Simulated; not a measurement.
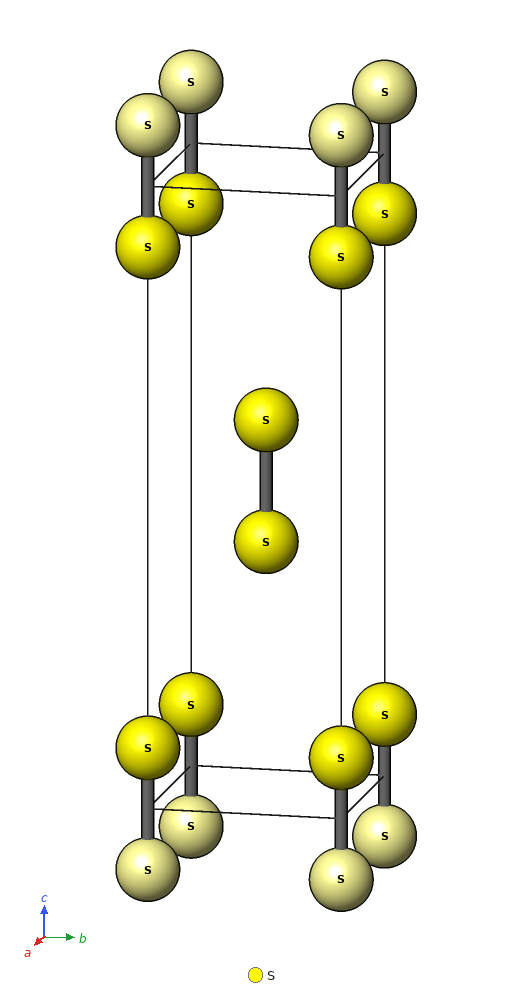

A ball-and-stick rendering, viewed slightly off an axis. The frame is the unit cell; atoms at its boundary are shown with their periodic copies. Bonds that leave the box are completed with the atoms at their other ends, in fainter colours.

The lattice constants are a = 3.006 Å, b = 3.006 Å, c = 9.674 Å, α = 90.00°, β = 90.00°, γ = 89.71°.

Question: Determine the atoms per cell.

Answer: 4 (sulfur), counting shared atoms by their share.

Question: What does the coordination shell of S look like?

Answer: Each S has one S at about 1.9 Å.

Question: Describe the connectivity.

Answer: The bonds build separate S2 groups.

Origin of the cell: a measured structure from the Crystallography Open Database, with elements exchanged, so it need not be a known form of the compound. The geometry comes from a coarse first relaxation with DFT PBE+D3(BJ), scalar-relativistic, plane waves, PAW.

Cost: the PBE+D3(BJ) cell relaxation behind this (4 atoms in its input) took 1.7 min of wall time on one thread of Arm Neoverse N1, with a peak memory of 0.36 GiB. The host was shared, and the program was a development build.
